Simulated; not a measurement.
Take the following structure.

```cif
data_structure
_symmetry_space_group_name_H-M 'P 42/n n m :1'
_symmetry_Int_Tables_number 134
_cell_length_a 4.2224
_cell_length_b 4.2224
_cell_length_c 4.1801
_cell_angle_alpha 90.000
_cell_angle_beta 90.000
_cell_angle_gamma 90.000
_cell_volume 74.52
loop_
_atom_site_label
_atom_site_type_symbol
_atom_site_symmetry_multiplicity
_atom_site_Wyckoff_symbol
_atom_site_fract_x
_atom_site_fract_y
_atom_site_fract_z
_atom_site_occupancy
Cu1 Cu 4 e 0.25000 0.25000 0.25000 1
O1 O 2 a 0.00000 0.00000 0.00000 1
```

Before looking at a picture, describe the arrangement of atoms.

Answer. It has the composition Cu2O. Strictly the space group is P4_2/nnm (No. 134, within 0.01 Å). It is a distorted form of a primitive cubic structure, space group Pn-3m (No. 224) within 0.25 Å: cuprite (Cu₂O) type. It has 6 atoms to the cell (4 Cu, 2 O). Cu is linked to two O in a linear arrangement at 1.82 Å. Each O has four Cu in a tetrahedral arrangement at 1.82 Å. The bonds build a three-dimensional framework.

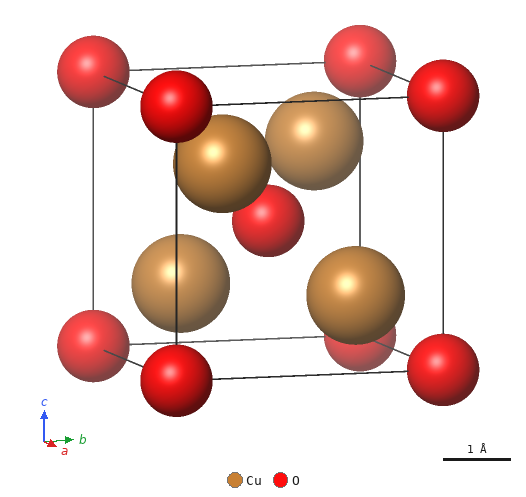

Structure drawing (spheres-only), viewed slightly off an axis. The edges of the unit cell are marked. Colours: copper orange, oxygen red.

The model was built from a structure as deposited in the Crystallography Open Database. Earlier steps of the study may have refined or changed the cell and positions. It went into a calculation with the program.

Timing: the run behind this (6 atoms in its input, 2 SCF iterations) took 25 s on one thread of Arm Neoverse V2, with a peak memory of 0.46 GiB. Command: `dft run input.yaml --threads 1 --pin off --max-ram 2560MiB --backend cpu --events-out ev --progress --plain --runs-dir out`. The host was shared, and the program was a development build.
